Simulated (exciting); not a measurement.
## A series of single points on C

System: C (Fd-3m, 2 atoms in the cell).
Method: Kohn-Sham DFT of a periodic cell, LDA-vBH, all-electron LAPW+lo, shipped species files, no spin polarisation (exciting sodium).

The 7 runs differ only in the geometry, by an even scaling of the cell at fixed fractional positions. The structure derives from an entry of the Crystallography Open Database.

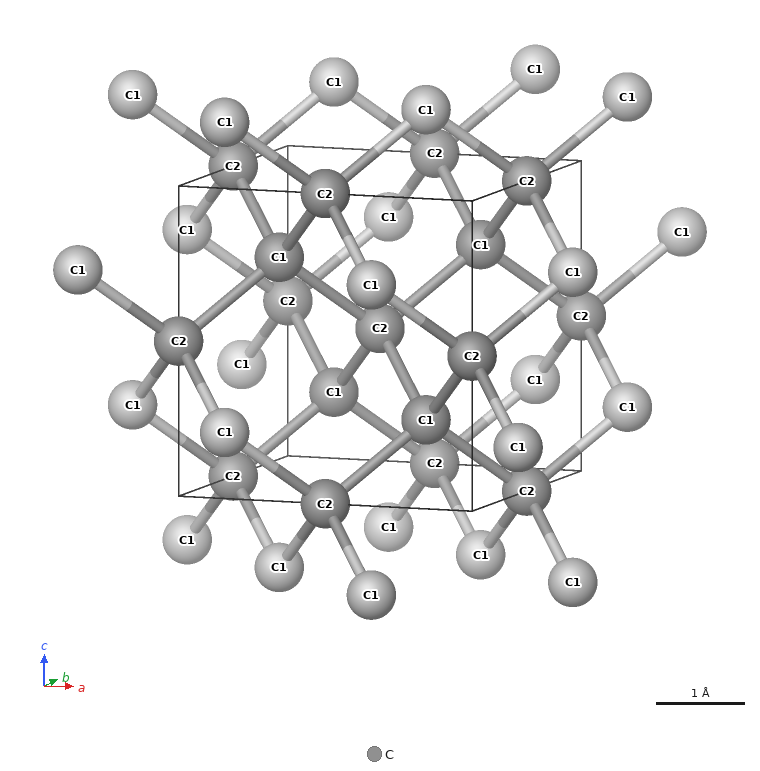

Figure 1. The structure of run 4 (ball-and-stick view of the cell 4 times as large as that of the calculation, set on its symmetry axes, seen slightly off an axis; neighbours outside the cell are drawn fainter; atoms are numbered from 1 in the order of the input).

**Input of run 4**
```
<input>
  <title>C</title>
  <structure speciespath="./" tshift="false">
    <crystal scale="1.88972612463">
      <basevect>0.000000000000 1.783370000000 1.783370000000</basevect>
      <basevect>1.783370000000 0.000000000000 1.783370000000</basevect>
      <basevect>1.783370000000 1.783370000000 0.000000000000</basevect>
    </crystal>
    <species speciesfile="C.xml" rmt="1.4">
      <atom coord="0.750000000000 0.750000000000 0.750000000000"/>
      <atom coord="0.500000000000 0.500000000000 0.500000000000"/>
    </species>
  </structure>
  <groundstate do="fromscratch" ngridk="9 9 9" rgkmax="7.5" gmaxvr="14" lmaxapw="10" lmaxmat="10" lmaxvr="8" xctype="LDA_vBH" stype="Methfessel-Paxton 1" swidth="0.00036749" nempty="10" ValenceRelativity="iora*" epsengy="1e-05" epspot="1e-05" maxscl="60" outputlevel="normal"/>
</input>
```

Command:
```bash
OMP_NUM_THREADS=1 exciting_smp
```

Run 6 has the same physical settings and fractional positions; its lattice vectors (Å) are:
```
   0.000000    1.806838    1.806838
   1.806838    0.000000    1.806838
   1.806838    1.806838    0.000000
```

**Results, with one run withheld**

```csv
run,volume per atom (Å³),"free energy per atom, from the lowest run given (meV)",gap on the mesh (eV)
1,5.332,6.70,4.29
2,5.445,0.00,4.24
3,5.558,0.52,4.18
4,5.672,7.52,4.13
5,5.785,20.52,4.08
6,5.899,?,?
7,6.012,62.10,3.99
```

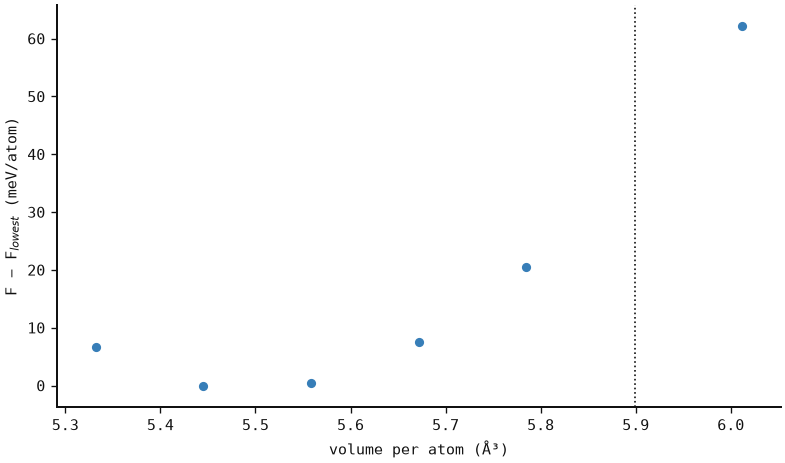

Figure 2. Free energy per atom of the runs given; the dotted line marks run 6.

Fit the runs given and predict run 6.

A cubic polynomial in V^(−2/3) (the Birch–Murnaghan form), fitted to the 6 runs given, misses them by at most 0.05 meV per atom. With x = V^(−2/3) − 0.31611 Å⁻², it reads F = 3.9927 − 1811.8 x + 1.7803e+05 x² − 56091 x³ (meV per atom). At run 6 it gives 38.95 meV per atom, and the run itself gives 38.88. The fit has its minimum at 5.493 Å³ per atom, where V d²F/dV² gives 474 GPa: the bulk modulus at this level, since symmetry fixes the shape and the positions. The gap on the mesh goes, without turning, from 4.29 eV in run 1 to 3.99 eV in run 7; run 6 has 4.04 eV. These are gaps of this functional on this mesh, which can miss the band edges; they aren't the measured gap.

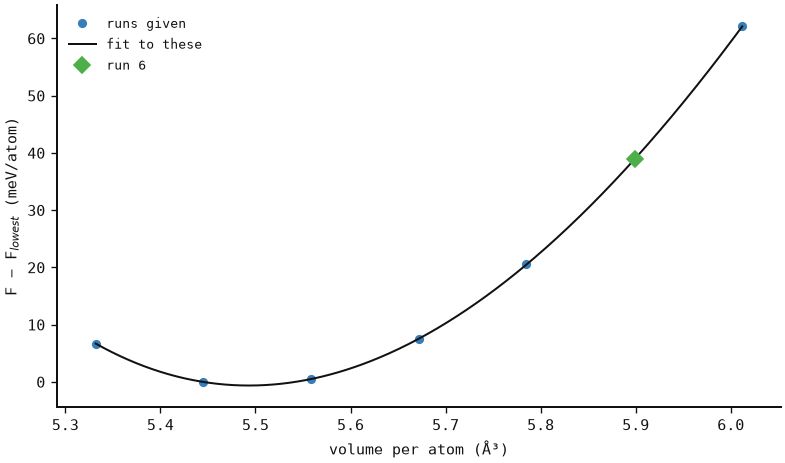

Figure 3. The fit and the withheld run.

**Some lines of the output (run 6)**
```
[...]
 Estimated fundamental gap                  :         0.14834596
 Absolute change in total energy   (target) :  0.124728E-02  ( 0.100000E-04)
 Total energy                               :       -75.84334119
 Fermi energy                               :         0.45350602
 Estimated fundamental gap                  :         0.14834842
 Absolute change in total energy   (target) :  0.946348E-04  ( 0.100000E-04)
 Total energy                               :       -75.84334080
 Fermi energy                               :         0.45350601
 Estimated fundamental gap                  :         0.14834841
 Absolute change in total energy   (target) :  0.388288E-06  ( 0.100000E-04)
 Total energy                               :       -75.84334034
 Fermi energy                               :         0.45350599
 Estimated fundamental gap                  :         0.14834840
 Absolute change in total energy   (target) :  0.467216E-06  ( 0.100000E-04)
```

Time and hardware: 7 timed runs behind this (LDA-vBH equation of state; inputs of 2 atoms) needed 25 to 30 s of wall time each (median 27 s), on one thread of Arm Neoverse V2. The hosts were shared with other jobs.
